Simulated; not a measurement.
**Run report: WO₂, single-point calculation (part 1 of 2)**

The run: single-point calculation of WO₂ (slab, 15 atoms in the cell). Method and program: DFT PBEsol, scalar-relativistic, plane waves, PAW, no spin polarisation.

The structure derives from an entry of the Crystallography Open Database. It belongs to a series of runs on one base structure; here: (1 0 0) slab cut from the bulk. Figures and captions count atoms from 1; the log counts them from 0 in places.

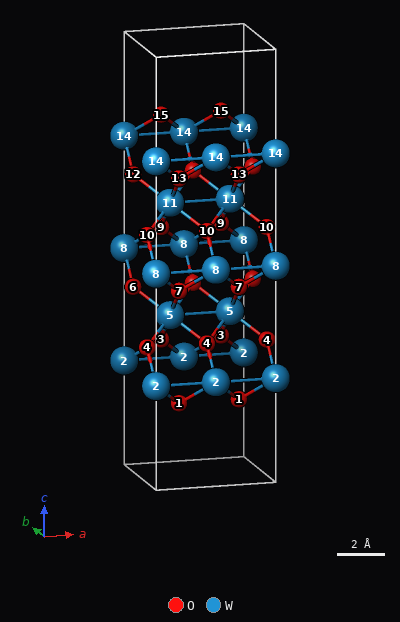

Figure 1. The structure as given in the input (ball-and-stick view of the 2 × 1 repeat of the cell, with the vacuum cut short, seen slightly off an axis; atoms are numbered from 1 in the order of the input). An atom can appear more than once, as a periodic image. Near neighbours in the periodic cell (some may lie outside the picture): O has 2 W at 2.04 Å; W has 5 O at 1.96 to 2.04 Å and 2 W at 2.67 Å; O has 3 W at 1.96 to 2.04 Å; W has 6 O at 1.96 to 2.04 Å and 2 W at 2.67 Å.

Input
```yaml
crystal:
  lattice:
    - [2.6697137336, 0.0, 0.0]
    - [0.0, 4.9551649402, 0.0]
    - [0.0, 0.0, 27.0874611147]
  atoms:
    - { symbol: O, position: [0.5, 0.2196830237, 0.2768808774] }
    - { symbol: W, position: [0.0, 0.0, 0.3170679445] }
    - { symbol: O, position: [0.5, 0.7803169763, 0.3572550116] }
    - { symbol: O, position: [0.0, 0.2803169763, 0.3683469052] }
    - { symbol: W, position: [0.5, 0.5, 0.4085339722] }
    - { symbol: O, position: [0.0, 0.7196830237, 0.4487210393] }
    - { symbol: O, position: [0.5, 0.2196830237, 0.4598129329] }
    - { symbol: W, position: [0.0, 0.0, 0.5] }
    - { symbol: O, position: [0.5, 0.7803169763, 0.5401870671] }
    - { symbol: O, position: [0.0, 0.2803169763, 0.5512789607] }
    - { symbol: W, position: [0.5, 0.5, 0.5914660278] }
    - { symbol: O, position: [0.0, 0.7196830237, 0.6316530948] }
    - { symbol: O, position: [0.5, 0.2196830237, 0.6427449884] }
    - { symbol: W, position: [0.0, 0.0, 0.6829320555] }
    - { symbol: O, position: [0.5, 0.7803169763, 0.7231191226] }
basis:
  ecutwfc: 420
kpoints:
  mp_grid: { grid: [13, 7, 1] }
hamiltonian:
  xc: pbesol
scf:
  occupations: { method: gaussian, width: 0.1 }
output:
  forces: true
  stress: true
  eigenvalues: true
  write_density: true
  write_potential: true
  elf: true
  volumetric_format: npy
efield:
  axis: 3
  dipole_correction: true
  ramp_width: 0.04
```

Launch command:
```bash
dft run input.yaml --threads 2 --pin off --max-ram 5120MiB --backend cpu --events-out ev --progress --plain --runs-dir out
```

What the program printed
```
Engine: dft, x86_64-unknown-linux-gnu
Pseudopotentials: kind: paw
Pseudopotential: O, paw, valence charge 6, recommended cutoff 420 eV (normal), O.paw
Pseudopotential: W, paw, valence charge 14, recommended cutoff 420 eV (normal), W.paw
Functional definition: PBEsol
  exchange = pbesol_x
  correlation = pbesol_c
Crystal: 15 atoms, lattice volume = 358.337 Å³
Basis set: ecut = 420 eV, 7071 PW (Γ), exchange–correlation on 36×72×384 points (8 copies of the dense FFT grid, shifted against one another)
Bands: 80, of which v1, the nominal top of the filled ones, is band 65 counted from 1 (64 counted from 0)
Symmetry: 2 space group operations
k-points: 28 of 91 (time reversal used)
Non-local potential: O, projectors of the file, l = 0: 2, l = 1: 2, l = 2: 1
Non-local potential: W, projectors of the file, l = 0: 3, l = 1: 2, l = 2: 2, l = 3: 1
PAW form: soft (Blöchl's): semilocal exchange-correlation on the pseudo side does not see the compensation charge
PAW frozen core: O, regenerated for the run's functional, and the local potential with it (the file was generated under x = pbe(κ = 0.804, μ = 0.2195149727645171), c = pbe(β = 0.06672455060314922))
PAW frozen core: W, regenerated for the run's functional, and the local potential with it (the file was generated under x = pbe(κ = 0.804, μ = 0.2195149727645171), c = pbe(β = 0.06672455060314922))
PAW one-centre angular grid: O, 110 points (default); XC on 64 Gauss nodes
PAW one-centre angular grid: W, 590 points (default); XC on 64 Gauss nodes
Initial density: superposition of atomic densities (neutral atoms: chi_scale 0, normalization atom), corrected by the library's trained network
Initial wavefunctions: pseudopotential atomic-orbital guess
Functional: x = pbesol(κ = 0.804, μ = 0.12345679012345678), c = pbesol(β = 0.046)
SCF iter   1: F=—  HF=-56890.518357 eV  |F-HF|=—  |Δ(HF+E_count)|=         —  Δρ=1.60e-2  dr2=4.96e0  ethr=1.77e-3  p=0.000 e·Å  D=2.49e-13 V/Å  ΔV_dip=-0.00 eV  dr2_dipole=8.27e-7  V_vac-E_F(+/−)=5.72/5.72 eV  ⟨swp⟩=6.9  Hψ=10067  notcnv=0  defer=6
efield: sawtooth ramp at fractional position 0.9800 (placed from the atoms, in the widest stretch of the axis that holds none; the zero of the levels goes with the place), width 0.0400; the density the first Hamiltonian is built on has a dipole p = 0.000 e·Å; the dipole correction subtracts the counter field D = 2.49e-13 V/Å, which shifts the + side's vacuum level by -0.00 eV against the − side's; the planar-averaged density in the ramp window peaks in size at 9.4e-6 e/Å³
preconditioner: auto → LDOS  [metal: Δε(μ)=0.033 eV  Ē_g=10.561 eV  σ=0.100 eV  W_gap=0.18  n_scr=52 (ndim 8)  ℏωp=18.6 eV  f_vac=0.501  D(μ)=5.92/eV (n_scr^D=36)  β→1.0]
SCF iter   2: F=—  HF=-56890.357782 eV  |F-HF|=—  |Δ(HF+E_count)|=   1.61e-1  Δρ=1.22e-2  dr2=3.80e-1  ethr=1.77e-3  p=0.000 e·Å  D=8.12e-6 V/Å  ΔV_dip=-0.00 eV  dr2_dipole=4.39e-8  V_vac-E_F(+/−)=5.59/5.59 eV  ⟨swp⟩=2.0  Hψ=3759  notcnv=0  defer=177
SCF iter   3: F=—  HF=-56890.285607 eV  |F-HF|=—  |Δ(HF+E_count)|=   7.22e-2  Δρ=3.89e-3  dr2=7.71e-2  ethr=2.92e-4  p=0.000 e·Å  D=1.54e-6 V/Å  ΔV_dip=-0.00 eV  dr2_dipole=7.19e-8  V_vac-E_F(+/−)=5.61/5.61 eV  ⟨swp⟩=2.0  Hψ=3566  notcnv=0  defer=177
SCF iter   4: F=—  HF=-56890.276403 eV  |F-HF|=—  |Δ(HF+E_count)|=   9.20e-3  Δρ=7.60e-4  dr2=7.73e-3  ethr=5.93e-5  p=0.000 e·Å  D=5.72e-7 V/Å  ΔV_dip=-0.00 eV  dr2_dipole=3.54e-10  V_vac-E_F(+/−)=5.59/5.59 eV  ⟨swp⟩=2.1  Hψ=3221  notcnv=0  defer=171
SCF iter   5: F=—  HF=-56890.276339 eV  |F-HF|=—  |Δ(HF+E_count)|=   6.32e-5  Δρ=1.68e-4  dr2=2.34e-4  ethr=5.95e-6  p=0.000 e·Å  D=2.12e-7 V/Å  ΔV_dip=-0.00 eV  dr2_dipole=6.16e-10  V_vac-E_F(+/−)=5.59/5.59 eV  ⟨swp⟩=1.6  Hψ=2503  notcnv=0  defer=171
SCF iter   6: F=—  HF=-56890.276420 eV  |F-HF|=—  |Δ(HF+E_count)|=   8.05e-5  Δρ=5.63e-5  dr2=7.20e-6  ethr=1.80e-7  p=0.000 e·Å  D=9.92e-8 V/Å  ΔV_dip=-0.00 eV  dr2_dipole=1.11e-10  V_vac-E_F(+/−)=5.58/5.58 eV  ⟨swp⟩=2.8  Hψ=4175  notcnv=0  defer=171
SCF iter   7: F=—  HF=-56890.276474 eV  |F-HF|=—  |Δ(HF+E_count)|=   5.42e-5  Δρ=1.22e-5  dr2=5.31e-7  ethr=5.54e-9  p=0.000 e·Å  D=4.57e-8 V/Å  ΔV_dip=-0.00 eV  dr2_dipole=1.88e-12  V_vac-E_F(+/−)=5.58/5.58 eV  ⟨swp⟩=2.4  Hψ=3925  notcnv=0  defer=171
SCF iter   8: F=—  HF=-56890.276475 eV  |F-HF|=—  |Δ(HF+E_count)|=   7.83e-7  Δρ=5.05e-6  dr2=1.28e-7  ethr=7.69e-11  p=0.000 e·Å  D=2.07e-8 V/Å  ΔV_dip=-0.00 eV  dr2_dipole=7.12e-14  V_vac-E_F(+/−)=5.58/5.58 eV  ⟨swp⟩=22.6  Hψ=22172  notcnv=0
SCF iter   9: F=-56890.276475 eV  HF=-56890.276475 eV  |F-HF|=1.34e-7  |Δ(HF+E_count)|=   2.12e-7  Δρ=1.62e-6  dr2=1.02e-8  ethr=7.69e-11  p=0.000 e·Å  D=7.59e-9 V/Å  ΔV_dip=-0.00 eV  dr2_dipole=5.41e-18  V_vac-E_F(+/−)=5.58/5.58 eV  ⟨swp⟩=11.4  Hψ=17358  notcnv=0
SCF 1 converged in 9 iterations: F = -56890.276475 eV  dr2 = 1.02e-8
  greatest PAW one-centre occupation: 1.000 electrons in one spin orbital (limit 2), on the W atom at site 7 (counted from 0), in its partial waves of l = 0
WARN: The output density's exchange-correlation potential varies sharply where the density is thin. Do not read a vacuum level from v_tot or v_xc, or from such a field of the output density. On a cell that repeats whose density bears no net charge and no dipole along the vacuum's axis use v_es (v_loc + v_h of the components); under efield.dipole_correction with no amplitude use v_es + v_field, which holds any external_charges[].barrier, or the levels of the report's work_function block, which leave it out; under a non-zero efield.amplitude the vacuum is tilted and has no level; on a cell that repeats and bears such a dipole with no correction it is tilted too, and efield.dipole_correction with no amplitude gives each side of its ramp a level where efield: is served; in a cell that repeats whose density bears a net charge (total_charge, or a fill off its count) it is curved and has none; of a slab under crystal.periodic whose density bears no net charge use v_es, which has a level on each side, short of where the two are joined; of another it falls or rises all the way out and has none; of a slab beside external_charges read slab_vacuum_level instead, which it has where they leave it neutral. The grid or the basis barely resolves most such structure, and the values can differ between equally converged runs; as a rule a tighter scf.convergence.dr2_threshold does not remove it. Where the density itself ripples (under the LDA too) a higher basis.ecutwfc lessens it. The files hold the spikes' plane waves up to the density's cutoff. Files: v_tot_of_output_density and the like, and their columns of v_z.tsv (output.write_potential); v_xc_of_output_density and the like, and their columns of v_comp_z.tsv (output.write_potential_components). Measured: with its Gaussian average of σ = 0.25 Å subtracted twice, the exchange-correlation potential is over 0.1 eV at 504 of the grid points where the equally averaged density (valence and model cores) is under 1e-3 e/Å³, and 0.257 eV at the most among them, at an averaged density of 5.2e-8 e/Å³. The input density's (outcome.potential() and, of a run that writes arrays, v_tot and v_xc) is over 0.1 eV, so measured, at 461 points of its own thin density, 0.211 eV at the most. See output.write_potential in the manual, Limitations
SCF converged after 9 iterations
Free energy (F): -56890.276475 eV
Harris-Foulkes:  -56890.276475 eV  (|F-HF|=1.34e-7)
Internal energy: -56890.249088 eV  (E = F + TS)
E sigma→0 (E₀):  -56890.262782 eV
Entropy (-TS):   -0.027387 eV (-1.826 meV/atom)
Fermi energy:    3.691283 eV
Dipole field:    D = 0.000000 V/Å  (p = 0.000000 e·Å, saw-weighted, corrected)
Work function:   Φ+ = 5.5840 eV   Φ− = 5.5840 eV
Levels:          The Fermi level and band energies are counted from a zero that moves with the ramp; work functions are not
--- Per-component energies (eV) ---
  E_band       = -2224.778090
  E_kinetic    = 3990.902535
  E_local      = -160349.007778  (includes V_loc(G=0)·N_el)
  E_nonlocal   = 497.256338
  E_hartree    = 78370.308470
  E_xc         = -2043.702956
  E_vxc        = -2113.575259  (∫ρ·V_xc dr)
  E_paw        = -43702.488951  (= ΣΔE_a)
  E_vpaw       = -990.991037  (= ΣTr[D̂ρ^β])
  E_aug_tail   = 0.024113  (compensation charges beyond the density's cutoff)
  E_efield     = 0.000000  (sawtooth field / dipole correction)
  E_vefield    = 0.000000  (∫n·V_field dr)
  E_ewald      = 66344.997300
  E_core_change = 1.461840  (= ΣΔE_core)
  E_smearing   = -0.027387  (= −TS)
  E_closure    = 0.000000  (closes the sum)
  Σ components = -56890.276475   (vs F -56890.276475, Δ=0.00e0)
--- Forces (eV/Å), atoms counted from 1 ---
  atom   1  O      0.00000000    -2.52211360     1.66170082
  atom   2  W      0.00000000     4.53592455    -0.96391904
  atom   3  O      0.00000000    -0.79421282     0.04300914
  atom   4  O      0.00000000    -1.11067423    -0.58391333
  atom   5  W      0.00000000    -0.05314452    -0.18770429
  atom   6  O      0.00000000     0.00344863    -0.00762690
  atom   7  O      0.00000000    -0.01839745    -0.00869949
  atom   8  W      0.00000000    -0.00000002     0.00000004
  atom   9  O      0.00000000     0.01839756     0.00869943
  atom  10  O      0.00000000    -0.00344872     0.00762685
  atom  11  W      0.00000000     0.05314455     0.18770429
  atom  12  O      0.00000000     1.11067419     0.58391337
  atom  13  O      0.00000000     0.79421275    -0.04300909
  atom  14  W      0.00000000    -4.53592451     0.96391883
  atom  15  O      0.00000000     2.52211352    -1.66170080
  max |Σ_I F_I| component: 1.72e-7 eV/Å
```

Time and hardware: the PBEsol single point behind this (15 atoms in its input) took 70 s (wall time) on 2 threads of Intel Xeon Platinum 8488C (Sapphire Rapids), with a peak memory of 1 GiB. The host was shared, and the program was a development build.
